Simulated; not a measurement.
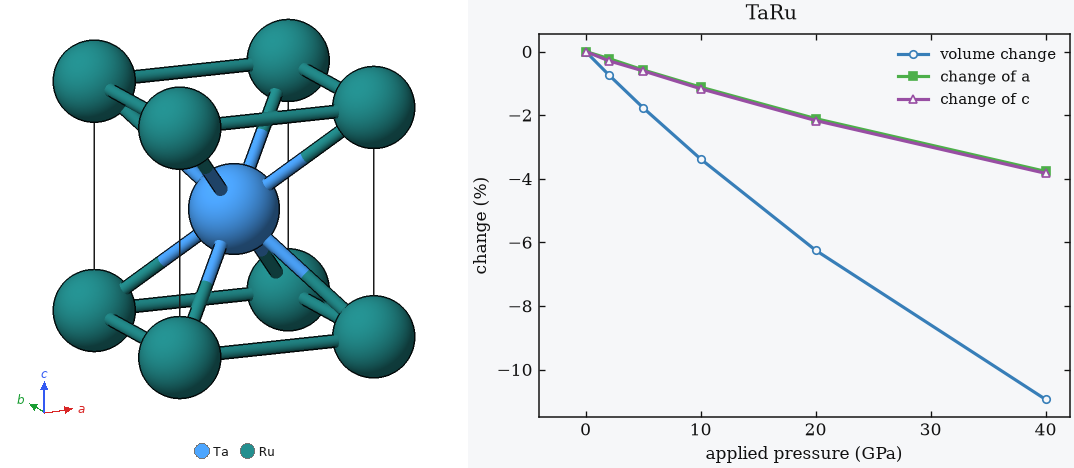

Plotted: volume change, change of a and change of c against applied pressure for TaRu, space group P4/mmm (No. 123). The conventional cell is drawn beside the plot.

The given structure:
```xyz
2
Lattice="3.0434 0.0000 0.0000 0.0000 3.0434 0.0000 0.0000 0.0000 3.3936" Properties=species:S:1:pos:R:3 pbc="T T T"
Ta    1.5217    1.5217    1.6968
Ru    0.0000    0.0000    0.0000
```

Method: volume, enthalpy and cell of a crystal along a series of hydrostatic pressures at zero temperature, keeping its symmetry; changes are against the given cell; the k mesh follows the cell and the gap; plane waves with PAW datasets, Γ-centred k mesh. Level: r2SCAN, no spin polarisation.

wave cutoff 500 eV; occupations Gaussian; k mesh at zero pressure 14×14×12; smearing width at zero pressure 0.1 eV.

The change of b equals the change of a.

The point at applied pressure −2 GPa is left out of the plot. What does the calculation give there?

```
applied pressure (GPa)  volume change (%)  change of a (%)  change of c (%)
                    -2               0.76             0.25             0.26
```

Timing: 7 timed runs behind this (inputs of 2 atoms) needed 2.1 to 3.7 min of wall time each (median 2.5 min), on one thread of Arm Neoverse N1 or Intel Xeon at 2.5 GHz (Skylake/Cascade Lake). For example: r2SCAN cell relaxation, 2.9 min. The hosts were shared, so the times are rough. The program was a development build.
